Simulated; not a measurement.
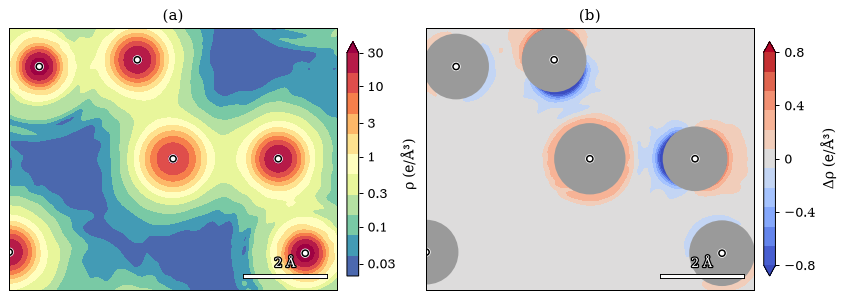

A point defect in GaAs, in a 48-site supercell (relaxed): (a) valence pseudo-density and (b) its difference from the perfect crystal, on a plane through the defect site (centre) and two of its neighbours; periodic copies of the defect may show near the edges. Circles mark nuclei; grey discs cover the cores in (b).

Host space group P6_3mc; k mesh 2×2×2, Gaussian smearing of 0.05 eV; spin-polarised. The host cell comes from a database of computed structures, not from a measurement. The defect started at one place with small seeded moments; other sites and spin states weren't tried.

Method: DFT PBE, scalar-relativistic, plane waves, PAW.

> Which defect is it: an arsenic vacancy, interstitial H or Sn on a gallium site?

Sn on a gallium site: the site holds an atom whose density differs from that of its host twins. Counted by group (filled d shells left out), the cell holds 1 valence electron more than the perfect one, and no moment. The electron count is odd, yet no moment remains: both spins share partly filled bands (by smearing, or filled at some k-points only), which isn't shown to be the ground state.

Run times: 4.5 min (neutral defect) and 23 s (perfect supercell), on 8 threads of Intel(R) Xeon(R) Platinum 8259CL CPU @ 2.50GHz (Skylake/Cascade Lake) (shared host).
